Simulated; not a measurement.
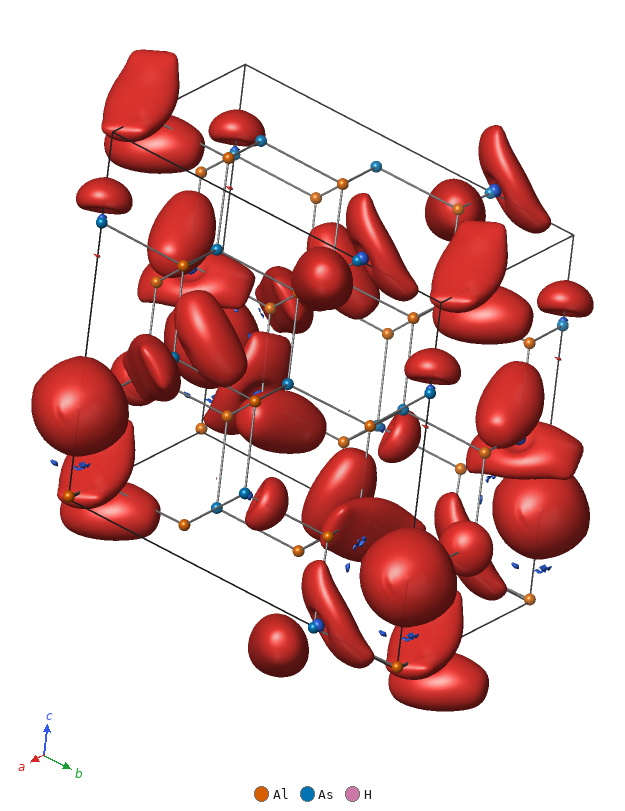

The picture shows: Al₁₆As₁₆H (cell with a defect). Isosurfaces of the spin density at +0.003 (red) and −0.003 e/Å³ (blue), seen slightly off an axis. Sticks mark near contacts.

Spin-polarised.

All numbers below come from DFT PBE, scalar-relativistic, plane waves, PAW.

In a PAW calculation such maps are meaningful between the atoms, not at the nuclei.

```yaml
crystal:
  lattice:
    - [-5.72791, 5.72791, -5.72791]
    - [-5.72791, -5.72791, 5.72791]
    - [5.72791, 5.72791, 5.72791]
  atoms:
    - { symbol: Al, position: [0.75074, 0.75074, 0.50230] }
    - { symbol: Al, position: [0.50156, 0.00000, 0.49926] }
    - { symbol: Al, position: [0.49844, 0.74770, 0.74844] }
    - { symbol: Al, position: [0.24260, 0.24260, 0.49260] }
    - { symbol: Al, position: [0.24926, 0.00000, 0.75156] }
    - { symbol: Al, position: [0.25230, 0.75074, 0.00074] }
    - { symbol: Al, position: [0.00000, 0.50156, 0.49926] }
    - { symbol: Al, position: [0.00000, 0.24926, 0.75156] }
    - { symbol: Al, position: [0.00000, 0.00000, 0.00740] }
    - { symbol: Al, position: [0.00000, 0.75740, 0.25000] }
    - { symbol: Al, position: [0.74770, 0.49844, 0.74844] }
    - { symbol: Al, position: [0.75074, 0.25230, 0.00074] }
    - { symbol: Al, position: [0.75740, 0.00000, 0.25000] }
    - { symbol: Al, position: [0.49844, 0.49844, 0.99770] }
    - { symbol: Al, position: [0.50156, 0.24926, 0.25000] }
    - { symbol: Al, position: [0.24926, 0.50156, 0.25000] }
    - { symbol: As, position: [0.00000, 0.00000, 0.75374] }
    - { symbol: As, position: [0.75000, 0.25000, 0.75000] }
    - { symbol: As, position: [0.74725, 0.00000, 0.99725] }
    - { symbol: As, position: [0.49626, 0.49626, 0.74626] }
    - { symbol: As, position: [0.50000, 0.25000, 0.00000] }
    - { symbol: As, position: [0.50374, 0.00000, 0.25000] }
    - { symbol: As, position: [0.25000, 0.75000, 0.75000] }
    - { symbol: As, position: [0.25000, 0.50000, 0.00000] }
    - { symbol: As, position: [0.25275, 0.25275, 0.25000] }
    - { symbol: As, position: [0.25275, 0.00000, 0.50275] }
    - { symbol: As, position: [0.00000, 0.74725, 0.99725] }
    - { symbol: As, position: [0.00000, 0.50374, 0.25000] }
    - { symbol: As, position: [0.00000, 0.25275, 0.50275] }
    - { symbol: As, position: [0.74725, 0.74725, 0.25000] }
    - { symbol: As, position: [0.75000, 0.50000, 0.50000] }
    - { symbol: As, position: [0.50000, 0.75000, 0.50000] }
    - { symbol: H, position: [0.00000, 0.00000, 0.25000] }
```

**Where is the spin, and how is it ordered?**

The largest spin moments sit on H: +0.4 μB in one cell of 33 atoms: with much of the spin spread outside that site. The cell of the calculation (33 atoms) carries 1.0 μB of net spin moment.

Run time: a run of the PBE relaxation behind this (33 atoms in its input) took 2.5 min of wall time on 4 threads of Arm Neoverse V2, with a peak memory of 3 GiB. Command: `dft run input.yaml --threads 4 --pin off --max-ram 10240MiB --backend cpu --events-out ev --progress --plain --runs-dir out`. The host was shared with other jobs. The program was a development build.
